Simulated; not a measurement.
# Single-point calculation of SiC (part 1 of 2)

The run: single-point calculation of SiC (slab, 40 atoms in the cell). Method and program: DFT PBE+D3(BJ), scalar-relativistic, plane waves, PAW, no spin polarisation.

The structure derives from an entry of the Crystallography Open Database. It belongs to a series of runs on one base structure; here: the slab at its places in the relaxed adsorbed structure. Figures and captions count atoms from 1; the log counts them from 0 in places.

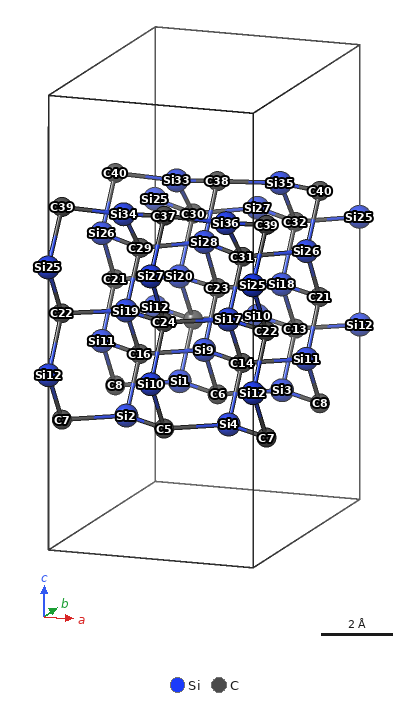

**Figure 1.** The structure (ball-and-stick view of the cell of the calculation, with the vacuum cut short, seen slightly off an axis; atoms are numbered from 1 in the order of the input). Near neighbours in the crystal (not all of them lie inside the picture): Si has 3 C at 1.77 to 1.88 Å; C has 3 Si at 1.77 to 1.88 Å; Si has 4 C at 1.85 to 1.93 Å; C has 4 Si at 1.84 to 1.93 Å.

### Key numbers

| quantity | value |
| --- | --- |
| outcome | converged |
| electrons treated | 160 |
| free energy | −17729.8463 eV |
| work function, top face | 5.18 eV |
| work function, bottom face | 4.98 eV |
| Fermi energy | −0.453 eV |
| gap on the k-point mesh | none (metallic) |
| work function (upper face) | 5.18 eV |
| largest force (length of the vector) | 3.296 eV/Å |
| hardware | 4 threads of Arm Neoverse V1, 24 GiB of memory available, shared host |
| wall time | 38 s (CPU time 1.9 min) |
| peak memory | 2.7 GiB |

### Input file
```yaml
crystal:
  lattice:
    - [6.1499993419, 0.0, 0.0]
    - [0.0, 8.697412478, 0.0]
    - [0.0, 0.0, 25.6144993419]
  atoms:
    - { symbol: Si, position: [0.25, 0.75, 0.3123231062] }
    - { symbol: Si, position: [0.25, 0.25, 0.3123231062] }
    - { symbol: Si, position: [0.75, 0.75, 0.3123231062] }
    - { symbol: Si, position: [0.75, 0.25, 0.3123231062] }
    - { symbol: C, position: [0.5, 0.125, 0.3123231062] }
    - { symbol: C, position: [0.5, 0.625, 0.3123231062] }
    - { symbol: C, position: [0.0, 0.125, 0.3123231062] }
    - { symbol: C, position: [0.0, 0.625, 0.3123231062] }
    - { symbol: Si, position: [0.5, 0.5, 0.3723476968] }
    - { symbol: Si, position: [0.5, 0.0, 0.3723476968] }
    - { symbol: Si, position: [0.0, 0.5, 0.3723476968] }
    - { symbol: Si, position: [0.0, 0.0, 0.3723476968] }
    - { symbol: C, position: [0.75, 0.875, 0.3723476968] }
    - { symbol: C, position: [0.75, 0.375, 0.3723476968] }
    - { symbol: C, position: [0.25, 0.875, 0.3723476968] }
    - { symbol: C, position: [0.25, 0.375, 0.3723476968] }
    - { symbol: Si, position: [0.7500420956, 0.2458528453, 0.4316696656] }
    - { symbol: Si, position: [0.7500321581, 0.7468956932, 0.4324601473] }
    - { symbol: Si, position: [0.250285149, 0.2456620114, 0.4316951605] }
    - { symbol: Si, position: [0.2498021328, 0.7459039991, 0.4315809242] }
    - { symbol: C, position: [-0.0003242207, 0.6222111104, 0.4328919317] }
    - { symbol: C, position: [4.74597e-05, 0.121617414, 0.4331321617] }
    - { symbol: C, position: [0.5000937061, 0.6224141414, 0.4330540049] }
    - { symbol: C, position: [0.5002951167, 0.1215450691, 0.4331181458] }
    - { symbol: Si, position: [-0.0009525887, -0.0026328284, 0.4946755057] }
    - { symbol: Si, position: [0.0004648141, 0.4990414632, 0.4945288901] }
    - { symbol: Si, position: [0.5011030709, -0.002582071, 0.4947016708] }
    - { symbol: Si, position: [0.5002473164, 0.4995654072, 0.4947038381] }
    - { symbol: C, position: [0.2506032285, 0.3760920753, 0.4924335262] }
    - { symbol: C, position: [0.2501312123, 0.8755924503, 0.4926923021] }
    - { symbol: C, position: [0.7500696353, 0.3765498402, 0.4925938131] }
    - { symbol: C, position: [0.7498988925, 0.8737546451, 0.4935592004] }
    - { symbol: Si, position: [0.2497365176, 0.7210731213, 0.5421710972] }
    - { symbol: Si, position: [0.2501937268, 0.2235943089, 0.5424497866] }
    - { symbol: Si, position: [0.7506520503, 0.7311396793, 0.5486056035] }
    - { symbol: Si, position: [0.7502656194, 0.2240270288, 0.5424868458] }
    - { symbol: C, position: [0.5002850202, 0.1255694734, 0.5534334245] }
    - { symbol: C, position: [0.4999631395, 0.6234260182, 0.554102653] }
    - { symbol: C, position: [0.0001429103, 0.1257724188, 0.5532766965] }
    - { symbol: C, position: [0.0008842709, 0.6232565657, 0.5531081389] }
basis:
  ecutwfc: 420
kpoints:
  mp_grid: { grid: [3, 2, 1] }
hamiltonian:
  xc: pbe
  dispersion: d3bj
scf:
  occupations: { method: gaussian, width: 0.05 }
output:
  forces: true
  eigenvalues: true
  write_density: true
  volumetric_format: npy
efield:
  axis: 3
  dipole_correction: true
  ramp_width: 0.04
```

Launched with:
```bash
dft run input.yaml --threads 4 --pin off --max-ram 10240MiB --backend cpu --events-out ev --progress --plain --runs-dir out
```

### Output
```
Engine: dft, aarch64-unknown-linux-gnu
Pseudopotentials: kind: paw
Pseudopotential: Si, paw, valence charge 4, recommended cutoff 420 eV (normal), Si.paw
Pseudopotential: C, paw, valence charge 4, recommended cutoff 420 eV (normal), C.paw
Functional definition: PBE
  parameter kappa = 0.804
  parameter beta = 0.06672455060314922
  exchange = pbe_x(kappa = kappa, mu = beta*pi^2/3)
  correlation = pbe_c(beta = beta)
Crystal: 40 atoms, lattice volume = 1370.096 Å³
Basis set: ecut = 420 eV, 26773 PW (Γ), exchange–correlation on 90×120×360 points (8 copies of the dense FFT grid, shifted against one another)
Bands: 120, of which v1, the nominal top of the filled ones, is band 80 counted from 1 (79 counted from 0)
Symmetry: 1 space group operations
Space group: P1 (ITA 1), of the structure as read, at distance tolerance 1.1e-4 Å
k-points: 4 of 6 (time reversal used)
Non-local potential: Si, projectors of the file, l = 0: 2, l = 1: 2, l = 2: 2
Non-local potential: C, projectors of the file, l = 0: 2, l = 1: 2, l = 2: 1
PAW form: soft (Blöchl's): semilocal exchange-correlation on the pseudo side does not see the compensation charge
PAW one-centre angular grid: Si, 110 points (default); XC on 64 Gauss nodes
PAW one-centre angular grid: C, 110 points (default); XC on 64 Gauss nodes
Initial density: superposition of atomic densities (neutral atoms: chi_scale 0, normalization atom), corrected by the library's trained network
Initial wavefunctions: pseudopotential atomic-orbital guess
Functional: x = pbe(κ = 0.804, μ = 0.2195149727645171), c = pbe(β = 0.06672455060314922)
SCF iter   1: F=—  HF=-17729.985544 eV  |F-HF|=—  |Δ(HF+E_count)|=         —  Δρ=5.03e-3  dr2=9.26e-1  ethr=1.77e-3  p=0.046 e·Å  D=6.02e-3 V/Å  ΔV_dip=-0.15 eV  dr2_dipole=1.45e-1  V_vac-E_F(+/−)=4.98/5.13 eV  ⟨swp⟩=9.2  Hψ=3033  notcnv=0  defer=93
efield: sawtooth ramp at fractional position 0.9132 (placed from the atoms, in the widest stretch of the axis that holds none; the zero of the levels goes with the place), width 0.0400; the density the first Hamiltonian is built on has a dipole p = 0.046 e·Å; the dipole correction subtracts the counter field D = 6.02e-3 V/Å, which shifts the + side's vacuum level by -0.15 eV against the − side's; the planar-averaged density in the ramp window peaks in size at 1.4e-6 e/Å³
preconditioner: auto → LDOS  [metal: Δε(μ)=0.042 eV  Ē_g=10.696 eV  σ=0.050 eV  W_gap=0.44  n_scr=156 (ndim 8)  ℏωp=12.7 eV  f_vac=0.612  D(μ)=8.85/eV (n_scr^D=28)  β→1.0]
SCF iter   2: F=—  HF=-17729.945533 eV  |F-HF|=—  |Δ(HF+E_count)|=   4.00e-2  Δρ=4.50e-3  dr2=7.25e-1  ethr=5.79e-4  p=-0.107 e·Å  D=-1.41e-2 V/Å  ΔV_dip=0.36 eV  dr2_dipole=6.23e-2  V_vac-E_F(+/−)=5.13/4.77 eV  ⟨swp⟩=3.2  Hψ=797  notcnv=0  defer=131
SCF iter   3: F=—  HF=-17729.849976 eV  |F-HF|=—  |Δ(HF+E_count)|=   9.56e-2  Δρ=1.14e-3  dr2=6.37e-2  ethr=4.53e-4  p=-0.039 e·Å  D=-5.10e-3 V/Å  ΔV_dip=0.13 eV  dr2_dipole=1.59e-2  V_vac-E_F(+/−)=5.11/4.98 eV  ⟨swp⟩=2.2  Hψ=535  notcnv=0  defer=131
SCF iter   4: F=—  HF=-17729.847083 eV  |F-HF|=—  |Δ(HF+E_count)|=   2.89e-3  Δρ=4.53e-4  dr2=5.07e-3  ethr=3.98e-5  p=-0.058 e·Å  D=-7.72e-3 V/Å  ΔV_dip=0.20 eV  dr2_dipole=4.17e-5  V_vac-E_F(+/−)=5.16/4.96 eV  ⟨swp⟩=2.5  Hψ=682  notcnv=0  defer=131
SCF iter   5: F=—  HF=-17729.846740 eV  |F-HF|=—  |Δ(HF+E_count)|=   3.44e-4  Δρ=2.80e-4  dr2=2.03e-3  ethr=3.17e-6  p=-0.059 e·Å  D=-7.82e-3 V/Å  ΔV_dip=0.20 eV  dr2_dipole=9.62e-6  V_vac-E_F(+/−)=5.17/4.97 eV  ⟨swp⟩=2.0  Hψ=651  notcnv=0  defer=131
SCF iter   6: F=—  HF=-17729.846589 eV  |F-HF|=—  |Δ(HF+E_count)|=   1.51e-4  Δρ=1.02e-4  dr2=6.53e-4  ethr=1.27e-6  p=-0.058 e·Å  D=-7.60e-3 V/Å  ΔV_dip=0.19 eV  dr2_dipole=1.75e-4  V_vac-E_F(+/−)=5.17/4.98 eV  ⟨swp⟩=2.5  Hψ=635  notcnv=0  defer=131
SCF iter   7: F=—  HF=-17729.846573 eV  |F-HF|=—  |Δ(HF+E_count)|=   1.64e-5  Δρ=4.69e-5  dr2=1.65e-4  ethr=4.08e-7  p=-0.058 e·Å  D=-7.71e-3 V/Å  ΔV_dip=0.20 eV  dr2_dipole=4.95e-5  V_vac-E_F(+/−)=5.18/4.98 eV  ⟨swp⟩=2.0  Hψ=539  notcnv=0  defer=131
SCF iter   8: F=—  HF=-17729.846577 eV  |F-HF|=—  |Δ(HF+E_count)|=   3.91e-6  Δρ=2.32e-5  dr2=1.92e-5  ethr=1.03e-7  p=-0.059 e·Å  D=-7.81e-3 V/Å  ΔV_dip=0.20 eV  dr2_dipole=1.51e-6  V_vac-E_F(+/−)=5.18/4.98 eV  ⟨swp⟩=2.5  Hψ=602  notcnv=0  defer=131
SCF iter   9: F=—  HF=-17729.846332 eV  |F-HF|=—  |Δ(HF+E_count)|=   2.45e-4  Δρ=9.65e-6  dr2=3.64e-6  ethr=1.20e-8  p=-0.059 e·Å  D=-7.84e-3 V/Å  ΔV_dip=0.20 eV  dr2_dipole=4.01e-7  V_vac-E_F(+/−)=5.18/4.98 eV  ⟨swp⟩=2.0  Hψ=696  notcnv=0  defer=131
SCF iter  10: F=—  HF=-17729.846333 eV  |F-HF|=—  |Δ(HF+E_count)|=   8.61e-7  Δρ=4.53e-6  dr2=6.71e-7  ethr=2.27e-9  p=-0.059 e·Å  D=-7.85e-3 V/Å  ΔV_dip=0.20 eV  dr2_dipole=3.71e-8  V_vac-E_F(+/−)=5.18/4.98 eV  ⟨swp⟩=2.0  Hψ=658  notcnv=0  defer=131
SCF iter  11: F=—  HF=-17729.846333 eV  |F-HF|=—  |Δ(HF+E_count)|=   4.53e-7  Δρ=2.05e-6  dr2=1.37e-7  ethr=4.19e-10  p=-0.060 e·Å  D=-7.86e-3 V/Å  ΔV_dip=0.20 eV  dr2_dipole=4.35e-9  V_vac-E_F(+/−)=5.18/4.98 eV  ⟨swp⟩=2.0  Hψ=649  notcnv=0  defer=131
SCF iter  12: F=-17729.846333 eV  HF=-17729.846333 eV  |F-HF|=8.91e-8  |Δ(HF+E_count)|=   1.30e-7  Δρ=9.79e-7  dr2=3.04e-8  ethr=6.25e-11  p=-0.060 e·Å  D=-7.86e-3 V/Å  ΔV_dip=0.20 eV  dr2_dipole=4.23e-10  V_vac-E_F(+/−)=5.18/4.98 eV  ⟨swp⟩=32.2  Hψ=4519  notcnv=0
SCF 1 converged in 12 iterations: F = -17729.846333 eV  dr2 = 3.04e-8
  greatest PAW one-centre occupation: 0.659 electrons in one spin orbital (limit 2), on the C atom at site 38 (counted from 0), in its partial waves of l = 0
```

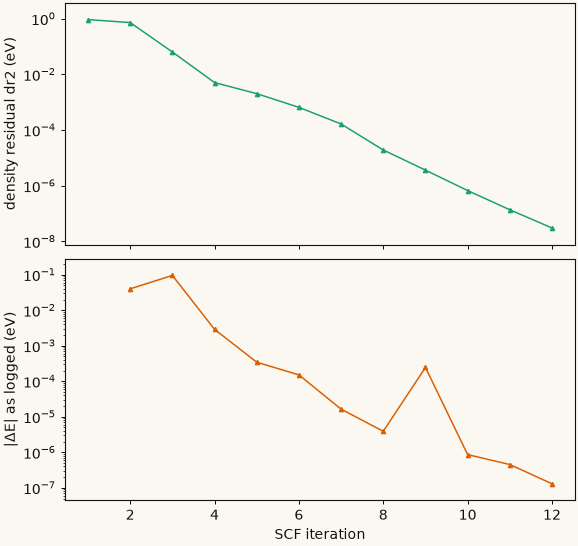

**Figure 2.** Convergence of the self-consistent field: density residual dr2 and size of the energy change against the SCF iteration. The residual falls at every step.

```
SCF converged after 12 iterations
Free energy (F): -17729.846333 eV
Harris-Foulkes:  -17729.846333 eV  (|F-HF|=8.91e-8)
Internal energy: -17729.828122 eV  (E = F + TS)
E sigma→0 (E₀):  -17729.837227 eV
Entropy (-TS):   -0.018212 eV (-0.455 meV/atom)
Fermi energy:    -0.453092 eV
Dipole field:    D = -0.007852 V/Å  (p = -0.059451 e·Å, saw-weighted, corrected)
Work function:   Φ+ = 5.1764 eV   Φ− = 4.9752 eV
Levels:          The Fermi level and band energies are counted from a zero that moves with the ramp; work functions are not
--- Per-component energies (eV) ---
  E_band       = -1080.060147
  E_kinetic    = 2660.900453
  E_local      = -93345.585973  (includes V_loc(G=0)·N_el)
  E_nonlocal   = 1039.096992
  E_hartree    = 45449.498707
  E_xc         = -2086.525775
  E_vxc        = -2154.984457  (∫ρ·V_xc dr)
  E_paw        = -12236.571948  (= ΣΔE_a)
  E_vpaw       = -178.436748  (= ΣTr[D̂ρ^β])
  E_aug_tail   = 0.000258  (compensation charges beyond the density's cutoff)
  E_efield     = 0.000233  (sawtooth field / dipole correction)
  E_vefield    = -0.041385  (∫n·V_field dr)
  E_ewald      = 40798.588013
  E_disp       = -9.229082  (pairwise vdW)
  E_smearing   = -0.018212  (= −TS)
  E_closure    = -0.000000  (closes the sum)
  Σ components = -17729.846333   (vs F -17729.846333, Δ=0.00e0)
```
